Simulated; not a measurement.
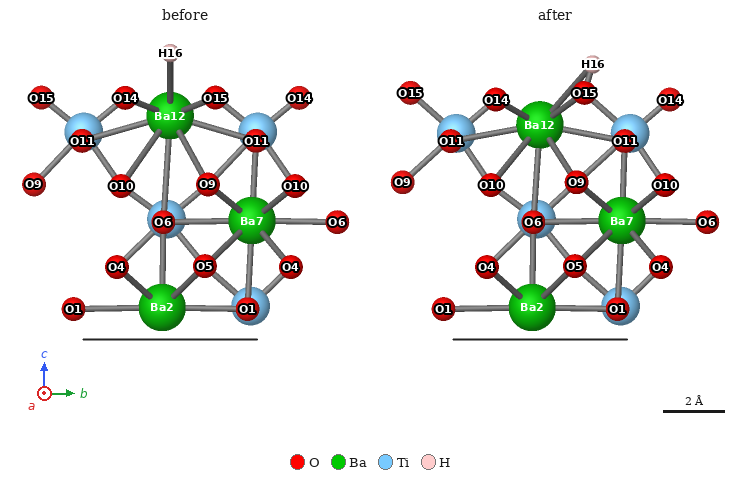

The structure of a slab of composition Ba3Ti3HO9 (cut from the Amm2 phase) before (left) and after (right) a constrained relaxation, at one scale.

A ball-and-stick model of the 2 × 1 repeat of the cell, outlined in the plane, without the vacuum (origin shifted), seen along the a axis.

Case: H put at a hollow O-Ba-O site. The slab is the (1 1 1) face of BaTiO3 with H on it. 8 atoms are held fixed.

Level of theory: DFT PBE, scalar-relativistic, plane waves, PAW. Set-up: plane-wave cutoff 420 eV; k-point mesh 7 × 5 × 1; occupations gaussian; smearing width 0.05 eV; collinear spin; dipole correction; atoms relaxed in a fixed cell; force threshold 0.03 eV/Å; at most 70 steps.

Describe what moved and what it gained.

The run was cut off at its time limit before the relaxation converged, so the last structure is only a point on the way. After 16 accepted moves (17 points after the start) the energy has fallen by 5.023 eV per cell of the calculation. The largest force component left free by the constraints goes from 0.88 to 0.41 eV/Å. The line search rejected the trial step at point 7 of the run, counted from 0. The H atom moves most: 1.90 Å at 79° to the normal (−c side). Largest moves by element: H 1.90 Å, Ba 0.31 Å, O 0.16 Å, Ti 0.14 Å. The cell stays as it was. Among the contacts that change: H–O 2.190 → 0.971 Å, Ba–H 2.462 → 3.313 Å, Ba–O 3.284 → 2.980 Å, Ba–O 3.510 → 3.207 Å. New near contacts form, among them: H–O (2.19 → 0.97 Å). Near contacts open, among them: Ba–H (2.46 → 3.31 Å). Bond angles that change, for instance: Ba–O–Ti 105.9° → 95.0°, Ba–O–Ba 147.6° → 158.3°, Ba–O–Ti 77.1° → 85.5°.

Limits of the set-up: the periodic images lie only 4.1 Å apart, so the values are limited by the cell's size.

Run time: the PBE relaxation behind this (16 atoms in its input) was stopped at its time limit after 43 min of wall time on 2 threads of Arm Neoverse V2, with a peak memory of 1.8 GiB. The command was `dft run input.yaml --threads 2 --pin off --max-ram 5120MiB --backend cpu --events-out ev --progress --plain --runs-dir out`. The host was shared, so the time is rough. The program was a development build.
